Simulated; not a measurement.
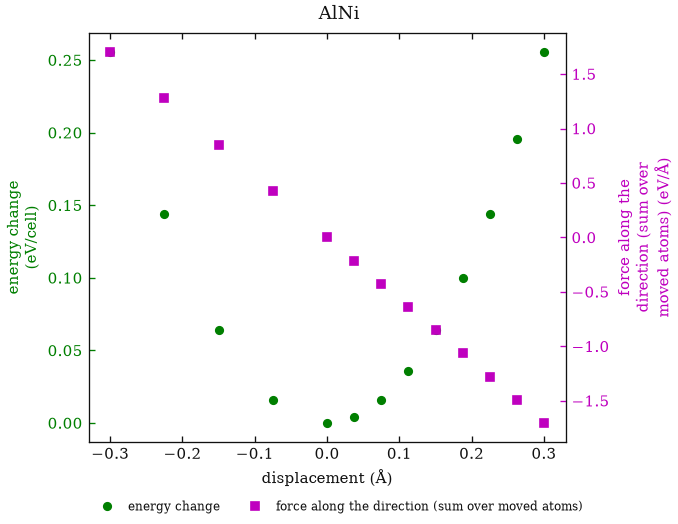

Plotted: energy change and force along the direction (sum over moved atoms) against displacement for AlNi, space group P4/mmm (No. 123).

Structure:
```
CELL_PARAMETERS angstrom
2.04281 -2.04281 0.00000
2.04281 2.04281 0.00000
0.00000 0.00000 2.90114
ATOMIC_POSITIONS crystal
Al 0.00000 0.00000 0.00000
Ni 0.50000 0.50000 0.50000
```

How it was computed, with an electronic-structure code: all atoms of one element of a crystal moved along a line, all else fixed, by plane-wave density functional theory with PAW datasets, free energies less that of the undisturbed cell; scalar-relativistic. Level: PBE, no spin polarisation.

```
       setting                              value
   wave cutoff                             420 eV
        k mesh                           20×20×20
   occupations                           Gaussian
smearing width                            0.15 eV
       k shift             (0, 0, 0) (mesh steps)
         start                            relaxed
 moved element                                 Al
     direction  (0, 0, 1) (Cartesian unit vector)
```

The points at displacement −0.225, −0.075, 0.15 and 0.3 follow from computed ones by symmetry.

> Is the starting structure at a minimum along this coordinate?

Yes: the energy rises on both sides of the starting structure, which is therefore a minimum along this path.

> What does the force along the direction (sum over moved atoms) do across the range?

It falls from 1.70 eV/Å at displacement −0.3000 Å to −1.70 eV/Å at 0.3000 Å, and changes sign near 0.000 Å.

Caveats: no spin polarisation, a magnetic state may lie lower.

Timing: 9 of the runs behind this (PBE single point; inputs of 2 atoms) took 12 to 24 s of wall time each (median 17 s), on one thread of AMD EPYC 7R43 (Zen 3). Launch command: `dft run input.yaml --threads 1 --pin off --max-ram 2560MiB --backend cpu --events-out ev --progress --plain --runs-dir out`. The hosts were shared, so the times are rough. The program was a development build.
